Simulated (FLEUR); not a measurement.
# Sm: 5 runs along one coordinate

System: Sm (P6₃/mmc, 2 atoms in the cell).
Method: Kohn-Sham DFT of a periodic cell, AM05, all-electron, spin-polarised (FLEUR MaX-R8.1 (later development tree)).

The 5 runs differ only in the geometry, by an even scaling of the cell at fixed fractional positions. The structure derives from an entry of the Crystallography Open Database.

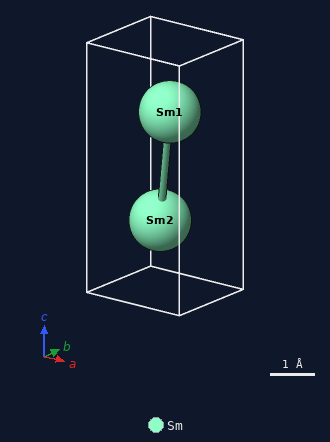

Figure 1. The structure of run 3 (ball-and-stick view of the cell of the calculation, seen slightly off an axis; atoms are numbered from 1 in the order of the input).

**Input of run 3**
```
<?xml version="1.0" encoding="UTF-8" standalone="no"?>
<fleurInput fleurInputVersion="0.39">
   <comment>
      Sm                                                                                                  
   </comment>
   <calculationSetup>
      <cutoffs Kmax="4.1" Gmax="12.7" GmaxXC="12.7" numbands="0"/>
      <scfLoop itmax="60" minDistance="0.00001" maxIterBroyd="15" imix="Anderson" alpha="0.05" precondParam="0.0" spinf="2.0" sdNocoIR="T"/>
      <coreElectrons ctail="T" frcor="F" kcrel="0" coretail_lmax="0"/>
      <xcFunctional name="LibXC" relativisticCorrections="F">
         <LibXCName exchange="gga_x_am05" correlation="gga_c_am05"/>
      </xcFunctional>
      <magnetism jspins="2"/>
      <soc l_soc="F" theta="0.0" phi="0.0" spav="F"/>
      <expertModes spex="0" secvar="F"/>
      <geometryOptimization l_f="F" forcealpha="1.0" forcemix="BFGS" epsdisp="0.00001" epsforce="0.00001"/>
      <ldaU l_linMix="F" mixParam="0.05" spinf="1.0"/>
   </calculationSetup>
   <cell>
      <bzIntegration valenceElectrons="32.0" mode="hist" fermiSmearingEnergy="0.00183747">
         <kPointListSelection listName="default-1"/>
         <!-- k-points included here -->
         <xi:include xmlns:xi="http://www.w3.org/2001/XInclude" href="kpts.xml"> </xi:include>
      </bzIntegration>
      <!-- symmetry operations included here -->
      <xi:include xmlns:xi="http://www.w3.org/2001/XInclude" href="sym.xml"> </xi:include>
      <bulkLattice scale="1.0">
         <bravaisMatrix>
            <row-1>    6.8861619980424003     0.0000000000000000     0.0000000000000000</row-1>
            <row-2>   -3.4430809990212001     5.9635912248976881     0.0000000000000000</row-2>
            <row-3>    0.0000000000000000     0.0000000000000000    11.1040307081495992</row-3>
         </bravaisMatrix>
      </bulkLattice>
   </cell>
   <atomSpecies>
      <species name="Samarium (5.000" element="Sm" atomicNumber="62">
         <mtSphere radius="2.66" gridPoints="879" logIncrement="0.015"/>
         <atomicCutoffs lmax="11" lnonsphr="8"/>
         <electronConfig flipSpins="F">
            <coreConfig>(1s1/2) (2s1/2) (2p1/2) (2p3/2) (3s1/2) (3p1/2) (3p3/2) (4s1/2) (3d3/2) (3d5/2) (4p1/2) (4p3/2) (4d3/2) (4d5/2)</coreConfig>
            <valenceConfig>(5s1/2) (5p1/2) (5p3/2) (6s1/2) (4f5/2) (4f7/2)</valenceConfig>
            <stateOccupation state="(4f5/2)" spinUp="2.0714285714286" spinDown="0.5"/>
            <stateOccupation state="(4f7/2)" spinUp="3.4285714285714" spinDown="0.0"/>
         </electronConfig>
         <energyParameters s="6" p="5" d="5" f="4"/>
         <lo type="SCLO" l="0" n="5" eDeriv="0"/>
         <lo type="HELO" l="1" n="6" eDeriv="0"/>
         <lo type="HELO" l="1" n="6" eDeriv="1"/>
         <lo type="SCLO" l="2" n="5" eDeriv="2"/>
         <lo type="SCLO" l="3" n="4" eDeriv="2"/>
      </species>
   </atomSpecies>
   <atomGroups>
      <atomGroup species="Samarium (5.000">
         <relPos label="                   1">-1.000/3.000 1.000/3.000 -1.000/4.000</relPos>
         <relPos label="                   2">1.000/3.000 -1.000/3.000 1.000/4.000</relPos>
         <force calculate="T" relaxXYZ="TTT"/>
      </atomGroup>
   </atomGroups>
   <output dos="F" band="F" slice="F">
      <checks vchk="F" cdinf="F"/>
      <bandDOS minEnergy="-.5*Htr" maxEnergy="0.5*Htr" sigma="0.015" storeEVData="T"/>
      <vacuumDOS vacdos="F" integ="F" star="F" nstars="0" locx1="0.0" locy1="0.0" locx2="0.0" locy2="0.0" nstm="0" tworkf="0.0"/>
      <unfoldingBand unfoldBand="F" supercellX="1" supercellY="1" supercellZ="1"/>
      <plotting iplot="0" polar="F">
         <plot TwoD="T" vec1="  1.0  0.0  0.0" vec2="  0.0  1.0  0.0" vec3="  0.0  0.0  1.0" zero="  0.0  0.0  0.0" file="plot"/>
      </plotting>
      <chargeDensitySlicing numkpt="0" minEigenval="0.0" maxEigenval="0.0" nnne="0" pallst="F"/>
      <specialOutput eonly="F"/>
      <moessbauerParams electricFieldGradient="T" isomerShift="T" coreHyperfine="T" valenceHyperfine="T"/>
      <magneticCircularDichroism mcd="F" energyLo="-10.0" energyUp="0.0"/>
   </output>
  <!-- We include the file relax.xml here to enable relaxations (see documentation) -->
  <xi:include xmlns:xi="http://www.w3.org/2001/XInclude" href="relax.xml"> <xi:fallback/> </xi:include>
</fleurInput>
```

Run 4 has the same physical settings and fractional positions; its lattice vectors (Å) are:
```
   3.691953    0.000000    0.000000
  -1.845976    3.197325    0.000000
   0.000000    0.000000    5.953325
```

**Results, with one run withheld**

```csv
run,volume per atom (Å³),"free energy per atom, from the lowest run given (meV)"
1,31.759,40.21
2,32.435,30.30
3,33.786,14.59
4,35.138,?
5,35.813,0.00
```

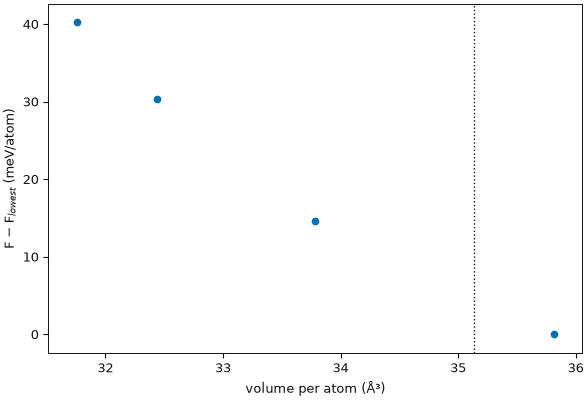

Figure 2. Free energy per atom of the runs given; the dotted line marks run 4.

Estimate the energy of run 4 from the others.

A quadratic polynomial in V^(−2/3) (the Birch–Murnaghan form), fitted to the 4 runs given, misses them by at most 0.03 meV per atom. With x = V^(−2/3) − 0.09644 Å⁻², it reads F = 18.656 + 5587.2 x + 3.0606e+05 x² (meV per atom). At run 4 it gives 3.82 meV per atom, and the run itself gives 3.55. The fit has no minimum inside this range.

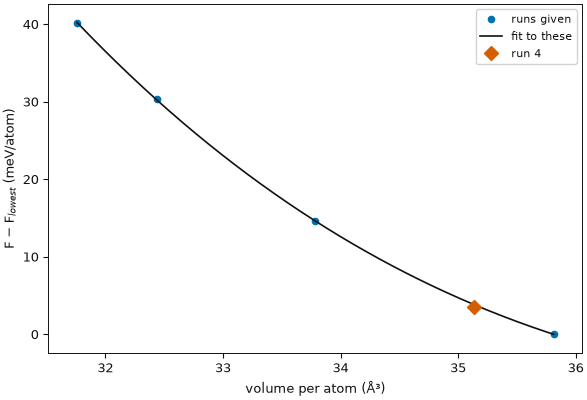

Figure 3. The fit and the withheld run.

**Output (run 4)**
```
Welcome to FLEUR        (www.flapw.de)
      MaX-Release 8.1          (www.max-centre.eu)
 func_ids         135         120         135         120
The functional 'Armiento & Mattsson 05' is an exchange functional, it belongs to the 'GGA' family and is defined in the reference(s):
[1] R. Armiento and A. E. Mattsson.,  Phys. Rev. B 72, 085108 (2005)
[2] A. E. Mattsson, R. Armiento, J. Paier, G. Kresse, J. M. Wills, and T. R. Mattsson.,  J. Chem. Phys. 128, 084714 (2008)
The functional 'Armiento & Mattsson 05' is a correlation functional, it belongs to the 'GGA' family and is defined in the reference(s):
[1] R. Armiento and A. E. Mattsson.,  Phys. Rev. B 72, 085108 (2005)
[2] A. E. Mattsson, R. Armiento, J. Paier, G. Kresse, J. M. Wills, and T. R. Mattsson.,  J. Chem. Phys. 128, 084714 (2008)
 Using same functional for VXC and EXC

 ========== k-point set info ==========
 Selected k-point list: default-1
 k-point list type: mesh
 8 x 8 x 5
 Number of k points: 30

 ------------Calculation Setup---------------------------
 Number of MPI-tasks      :            1
 Number of PE/node        :            1
 Number of OMP-threads    :            1
 Most efficient MPI parallelization for:
           1           2           3           5           6          10          15          30
 Additional eigenvalue parallelization possible
 Number of basis functions:          642
 Approximate size of matrices (H+S) per k-point:         0.006 GB
 --------------------------------------------------------

 Iteration:     1   Distance:      68.65004980 me/bohr^3

 Iteration:     2   Distance:      15.75097326 me/bohr^3

 Iteration:     3   Distance:      18.92695642 me/bohr^3

 Iteration:     4   Distance:      13.51588377 me/bohr^3

 Iteration:     5   Distance:       2.85443013 me/bohr^3

 Iteration:     6   Distance:       8.15534400 me/bohr^3

 Iteration:     7   Distance:       4.51536148 me/bohr^3

 Iteration:     8   Distance:       3.98360909 me/bohr^3

 Iteration:     9   Distance:       2.20167903 me/bohr^3

 Iteration:    10   Distance:       1.99065568 me/bohr^3

 Iteration:    11   Distance:       0.57126959 me/bohr^3

 Iteration:    12   Distance:       0.70331905 me/bohr^3

 Iteration:    13   Distance:       0.28798263 me/bohr^3

 Iteration:    14   Distance:       0.35669775 me/bohr^3

 Iteration:    15   Distance:       0.34923720 me/bohr^3

 Iteration:    16   Distance:       0.09586890 me/bohr^3

 Iteration:    17   Distance:       0.09400355 me/bohr^3

 Iteration:    18   Distance:       0.08931197 me/bohr^3

 Iteration:    19   Distance:       0.03703814 me/bohr^3

 Iteration:    20   Distance:       0.11228067 me/bohr^3

 Iteration:    21   Distance:       0.06070732 me/bohr^3

 Iteration:    22   Distance:       0.05938223 me/bohr^3

 Iteration:    23   Distance:       0.02763319 me/bohr^3

 Iteration:    24   Distance:       0.01027413 me/bohr^3

 Iteration:    25   Distance:       0.00051704 me/bohr^3

 Iteration:    26   Distance:       0.00048064 me/bohr^3

 Iteration:    27   Distance:       0.00008121 me/bohr^3

 Iteration:    28   Distance:       0.00002251 me/bohr^3

 Iteration:    29   Distance:       0.00007734 me/bohr^3

 Iteration:    30   Distance:       0.00002611 me/bohr^3

 Iteration:    31   Distance:       0.00002573 me/bohr^3

 Iteration:    32   Distance:       0.00002305 me/bohr^3

 Iteration:    33   Distance:       0.00000793 me/bohr^3

 ********************************************************************
 Run finished successfully
 Stop message:
   all done
 ********************************************************************
```

Wall-clock times with 2 atoms in the input: AM05 equation of state (4 runs), 2.3 to 3.2 min each; AM05 band structure, 3.1 min. They ran on one thread of Arm Neoverse V2. Launch command of the longest: `inpgen -f crystal.txt -profile fastHighL; fleur_MPI`. Each time covers all that its run computed. The hosts were shared, so the times are rough.
